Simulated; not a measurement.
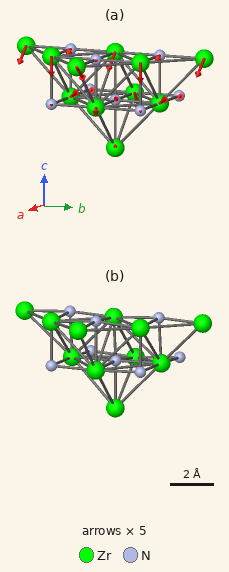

The structure of a slab of composition ZrN (cut from the Fm-3m phase) before (top) and after (bottom) a constrained relaxation, at one scale. The red arrows give the displacements, magnified 5 times.

A ball-and-stick model of the atoms within 5.0 Å of the atom that moves most (axes of the 1 × 2 repeat of the cell, outlined in the plane, without the vacuum (origin shifted)), seen slightly off an axis.

Case: stripe over 1.5 of 3 cells, two steps. 12 atoms are held fixed.

Computed with DFT PBE, scalar-relativistic, plane waves, PAW. (plane-wave cutoff 420 eV; k-point mesh 3 × 8 × 1; occupations gaussian; smearing width 0.1 eV; no spin polarisation; dipole correction; atoms relaxed in a fixed cell; force threshold 0.02 eV/Å; at most 45 steps)

> Summarise the run.

Over 6 geometry steps the energy falls by 1.624 eV per cell of the calculation. Largest force component left free by the constraints: 1.6 eV/Å at the start, 0.0095 eV/Å at the end. The largest moves, 0.24 Å, are those of Zr atoms. By element the largest moves are Zr 0.24 Å, N 0.14 Å. The cell doesn't change. Some distances before and after: Zr–Zr 3.249 → 3.488 Å, N–Zr 2.297 → 2.116 Å, Zr–Zr 3.249 → 3.074 Å, N–Zr 2.297 → 2.470 Å. Among the angles between lasting bonds that change: Zr–N–Zr 90.0° → 101.4°, Zr–N–Zr 180.0° → 171.2°, Zr–N–Zr 180.0° → 172.4°. Cost: 15 min on 4 threads of Arm Neoverse V2 (shared host), peak memory 5.4 GiB.

Limits of the set-up: the cell has an odd number of electrons but was run without spin polarisation.
